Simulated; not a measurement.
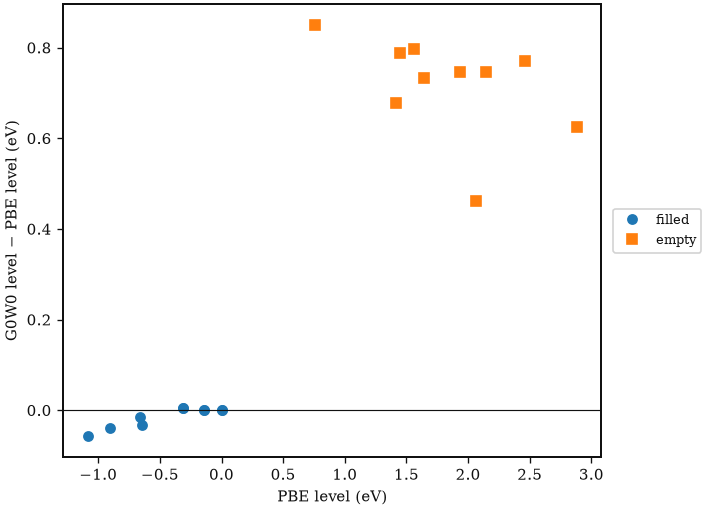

Change of each level from PBE to G0W0 against its PBE energy, both sets counted from their own valence top.

System: ZnGaAsSe, space group R3m (No. 160), 4 atoms in the primitive cell, relaxed with r2SCAN; a = 4.003 Å, c = 19.700 Å (hexagonal axes). Starting point: PBE, built-in PAW set, no spin polarisation, no spin-orbit coupling, 4×4×4 k mesh, 420 eV cutoff, fixed occupations. Many-body step: G0W0 with empty bands 272, screening cutoff 120 eV and frequency treatment contour deformation.

Question: By how much does the gap open?

Answer: Over the k points that were corrected, the smallest gap goes from 0.76 eV in PBE (direct at Γ) to 1.61 eV in G0W0 (direct at Γ), a change of +0.85 eV (+112 %).

Question: Is the correction a rigid shift of the empty levels?

Answer: Counted from the valence top, the lowest empty level moves by +0.85 eV at Γ, +0.80 eV at Z and +0.68 eV at F; over the 5 points that were corrected the shifts run from +0.68 to +0.85 eV: a spread of 0.17 eV on a mean of 0.77 eV, so one scissor shift describes this level only roughly.

Question: What are the quasiparticle weights at the band edges?

Answer: The quasiparticle weight (renormalisation factor) lies between 0.75 and 0.77 for the top filled and first empty levels.

```
k point  PBE direct gap (eV)  G0W0 direct gap (eV)
      Γ                 0.76                  1.61
      Z                 1.87                  2.66
      F                 2.32                  3.03
```

The k mesh is coarse (spacing up to 0.46 Å⁻¹), so the values aren't converged. The filled d shell of Ga and Zn makes such GW gaps lie low. The GW screening of so narrow a gap isn't settled on this k mesh. Spin-orbit coupling is left out, which matters for Se and As. The cell comes from a database of computed structures, and whether it is the stable form of this composition wasn't checked. Bands, cutoffs and mesh are finite, so these values aren't at the basis limit.

Timing: the run behind this (4 atoms in its input) took 5.7 min on 2 threads of Intel Xeon Platinum 8488C (Sapphire Rapids), with a peak memory of 0.98 GiB. The command was `dft run input.yaml --threads 2 --pin off --max-ram 2211MiB --backend cpu --events-out ev --progress --plain --runs-dir out`. The host was shared, so the time is rough. The program was a development build.
